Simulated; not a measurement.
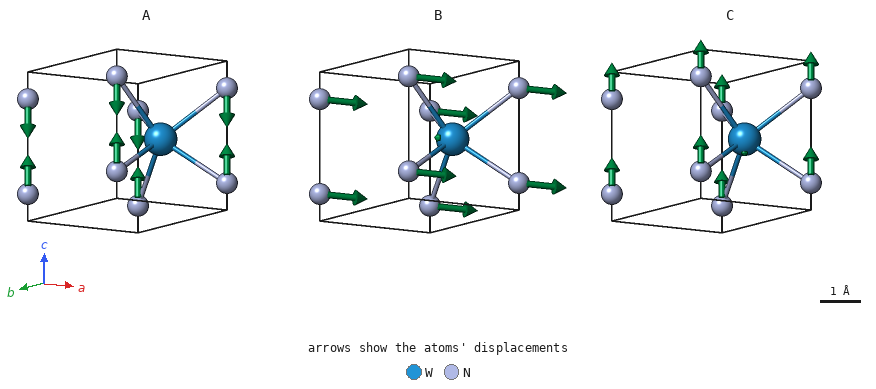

Modes of crystalline WN2, space group P-6m2 (No. 187), at the zone centre (one member of each degenerate set). Displacements are drawn as green arrows; their common scale and sign are arbitrary. A ball-and-stick model of the cell of the calculation, seen from a free direction.

Theory: DFT PBE, scalar-relativistic, plane waves, PAW.

Frequencies are those without the non-analytic (LO–TO) term.

**Give the symmetry species and the selection rules of each.**

A is A₁′, Raman-active by symmetry (1044 cm⁻¹). B is E′, infrared- and Raman-active by symmetry (546 cm⁻¹). C is A₂″, infrared-active by symmetry (728 cm⁻¹).

A run of the PBE phonon calculation behind this took 16 min of wall time on one thread of Intel Xeon at 2.5 GHz (Skylake/Cascade Lake), with a peak memory of 0.99 GiB. The host was shared, and the program was a development build.
